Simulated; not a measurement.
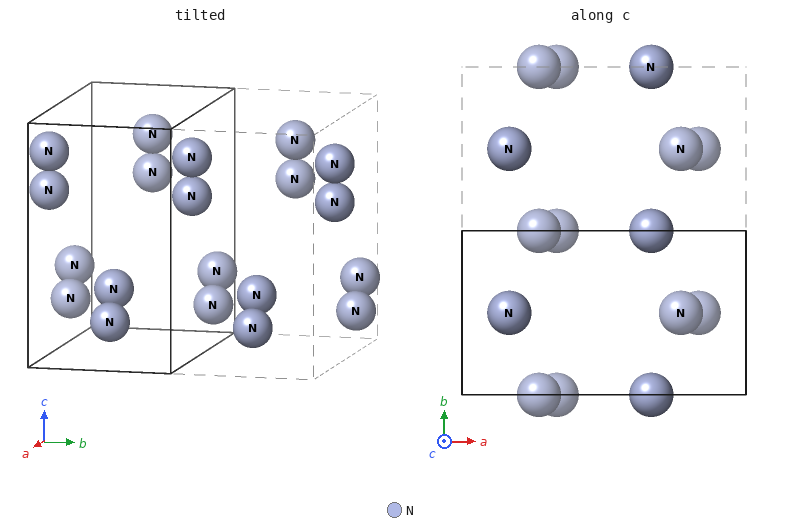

Shown here is a spheres-only view of the crystal, taken slightly off an axis and along the c axis. The solid box is one conventional unit cell, and 1×2×1 cells are shown.

N, space group Cm (No. 8), a = 7.22 Å, b = 4.17 Å, c = 7.01 Å, α = 90.00°, β = 90.00°, γ = 90.00°.

Setup: DFT PBEsol, scalar-relativistic, plane waves, PAW; a 420 eV plane-wave basis, k-points about 0.29 Å⁻¹ apart, Gaussian smearing of 0.05 eV, no spin polarisation.

### What is the electronic character?

An insulator at this level, with a gap of 7.50 eV on the k-mesh (the true edges may lie between mesh points, so the gap can be somewhat smaller).

### What is the pressure at this volume?

The computed pressure is 11.7 GPa (compressed: it would expand). The stress isn't hydrostatic: its largest component is 27.3 GPa in size.

Origin of the cell: a structure listed in the Materials Project. The cell was then strained or its atoms displaced on purpose. It went into a calculation with the program.

At this level of theory the cell isn't at rest (compressed, at 12 GPa and force components up to 21.2 eV/Å), so its distances can differ from those at equilibrium, the more so the softer the solid.

The PBEsol single point behind this (4 atoms in its input) took 2.8 s of wall time on one thread (processor not recorded). The command was `dft run input.yaml --threads 1 --pin off --max-ram 1228MiB --backend cpu --events-out ev --progress --plain --runs-dir out`. The program was a development build.
